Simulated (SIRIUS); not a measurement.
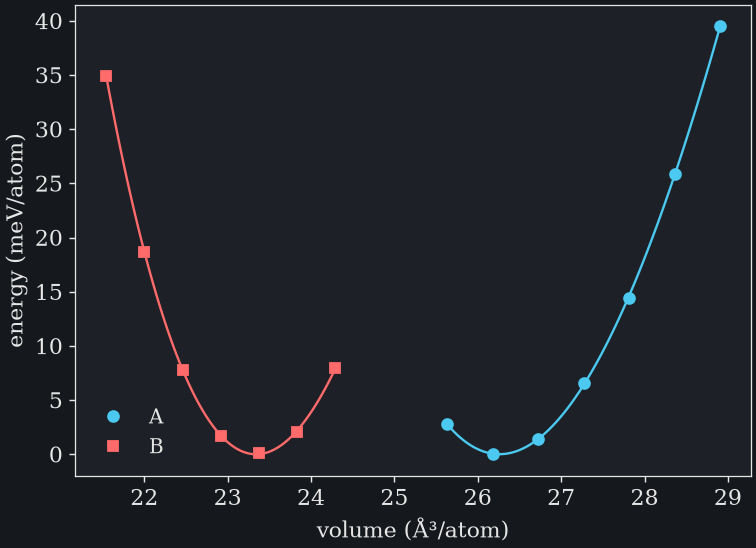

The figure compares two calculations of the energy against volume, each curve from its own zero. The first is for SnSe, space group Fm-3m (No. 225).

The cell holds 2 atoms.

Computed with SIRIUS 7.12.0: all-electron LAPW DFT, no spin polarisation; energies at scaled volumes of the given cell, shape and fractions fixed, counted from the fit's minimum, third-order Birch-Murnaghan fit. Level: PBEsol.

| setting | value |
| --- | --- |
| k mesh | 8×8×8 |
| occupations | Fermi–Dirac |
| smearing width | 0.05 eV |
| potentials | all electron FP LAPW |
| program settings | basis apw+lo standard, gk cutoff 3.5 1/bohr, pw cutoff 20 1/bohr |

In the second, Se is replaced by As on all its sites, which gives SnAs in the same structure.

Which of A and B is the second calculation, and what did the change do?

B. The equilibrium volume falls from 26.26 to 23.34 Å³/atom (−11 %) and the bulk modulus rises from 56.5 to 70.2 GPa (+24 %).

V0 and the bulk modulus come from third-order Birch–Murnaghan fits.

Run times: of two timed runs behind this (PBEsol equation of state; inputs of 2 atoms), the shorter took 6.2 min of wall time and the longer 7.2 min, on one thread of Arm Neoverse V2 or Intel Xeon Platinum 8259CL (Skylake/Cascade Lake). The hosts were shared with other jobs.
